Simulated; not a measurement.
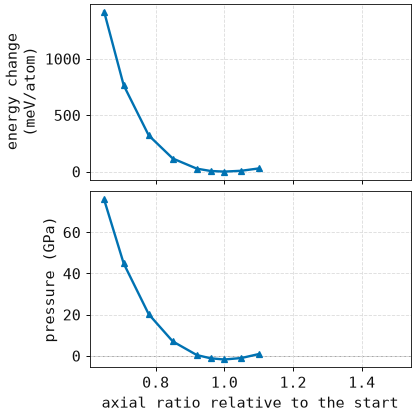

Plotted: energy change and pressure against relative axial ratio for MgO, space group Fm-3m (No. 225).

Starting cell:
```
CELL_PARAMETERS angstrom
0.00000 2.13515 2.13515
2.13515 0.00000 2.13515
2.13515 2.13515 0.00000
ATOMIC_POSITIONS crystal
Mg 0.00000 0.00000 0.00000
O 0.50000 0.50000 0.50000
```

Method: deformation of a crystal at fixed volume, lengths along the axis scaled against those across it, fractional coordinates fixed, by plane-wave density functional theory with PAW datasets, free energies less that of the undisturbed cell, pressure positive in compression; scalar-relativistic. Level: PBE, no spin polarisation.

- wave cutoff: 350 eV
- k mesh: 6×6×6
- occupations: Gaussian
- smearing width: 0.05 eV
- k shift: (0, 0, 0) (mesh steps)
- start: as given
- path: tetragonal
- axis direction: (0, 0, 1) (Cartesian unit vector)

The points at relative axial ratio 1.200, 1.300, 1.414 and 1.500 are left out of the plot. What values does the calculation give there?

```csv
axial ratio relative to the start,energy change (meV/atom),pressure (GPa)
1.200,98,7.2
1.300,201,16.1
1.414,358,28.7
1.500,505,39.3
```

Limits of the calculation: coarse k mesh; cutoff under the advised one; reference crystal is not relaxed.

Run times: 13 of the runs behind this (PBE single point; inputs of 2 atoms) took 1 to 1.4 s of wall time each (median 1.3 s), on one thread of Intel Xeon at 2.5 GHz (Skylake/Cascade Lake). Launch command: `dft run input.yaml --threads 1 --pin off --max-ram 2560MiB --backend cpu --events-out ev --progress --plain --runs-dir out`. The hosts were shared, and the program was a development build.
